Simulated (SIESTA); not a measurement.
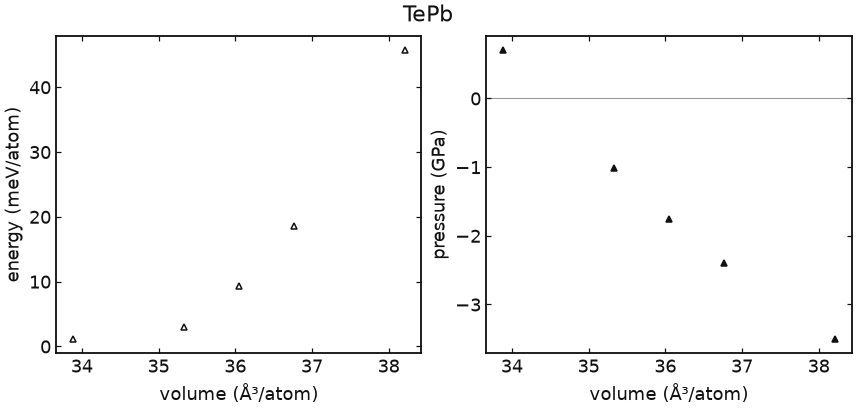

The picture above shows the energy and pressure against volume for TePb, space group Pnma (No. 62).

Cell as given: a = 7.972 Å, b = 4.571 Å, c = 7.915 Å, α = 90.00°, β = 90.00°, γ = 90.00°; 8 atoms.

How it was computed, with SIESTA 5.4.2: DFT in numerical atomic orbitals with pseudopotentials, no spin polarisation; energies at scaled volumes of the given cell, shape and fractions fixed, counted from the fit's minimum, third-order Birch-Murnaghan fit. Level: PBEsol.

k mesh 3×4×3; occupations Fermi–Dirac; smearing width 0.05 eV; potentials PseudoDojo 0.4 standard, converted to PSML, two zetas on semicore shells; program settings basis DZP, mesh cutoff 500 Ry.

The points at volume 34.61 Å³/atom and 37.49 Å³/atom are left out of the plot. What values does the calculation give there?

```tsv
volume (Å³/atom)	energy (meV/atom)	pressure (GPa)
34.61	0.11	-0.20
37.49	30.90	-2.99
```

Caveats: mulliken charges of long orbitals; spin-orbit coupling left out, heavy elements; the atomic fractions, and in a volume scan the shape, are frozen while scaling, which makes layered, chain and framework solids too stiff.

The PBEsol equation of state behind this (8 atoms in its input) took 12 min of wall time on one thread of Arm Neoverse V1. The host was shared, so the time is rough.
